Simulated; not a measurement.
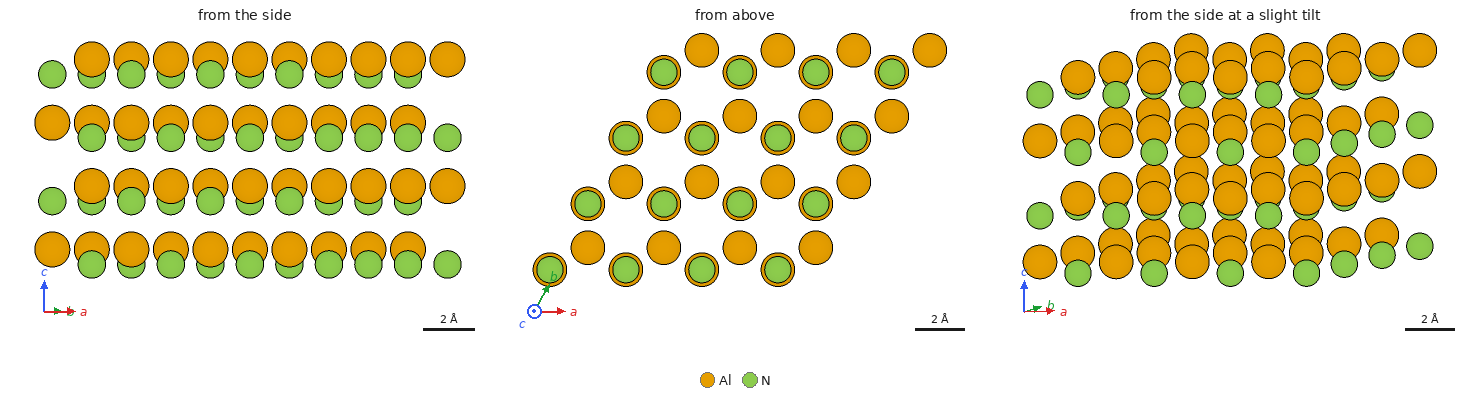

A spheres-only picture of a periodic slab, seen from the side, from above and from the side at a slight tilt. The surface normal points up in side views; the vacuum is left out. 4×4 cells are drawn in the plane, with atoms at the edges repeated.

The cell holds 4 Al, 4 N.

> Which species face the vacuum on either side?

The top face ends in Al, the bottom face in N. The faces differ, so the slab can carry a dipole.

> How thick is it?

About 8 Å from the lowest to the highest atom.

The starting point was a structure as deposited in the Crystallography Open Database. The crystal was then opened or pressed together across a cut. The program was used for an electronic-structure calculation on it.

At this level of theory the run's own cell isn't at rest (forces up to 2.2 eV/Å), so its distances can differ from those at equilibrium, the more so the softer the solid.

A run of the PBE single point behind this (8 atoms in its input) took 4.3 s of wall time on 2 threads of Intel Xeon Platinum 8581C (Emerald Rapids), with a peak memory of 0.45 GiB. The host was shared with other jobs. The program was a development build.
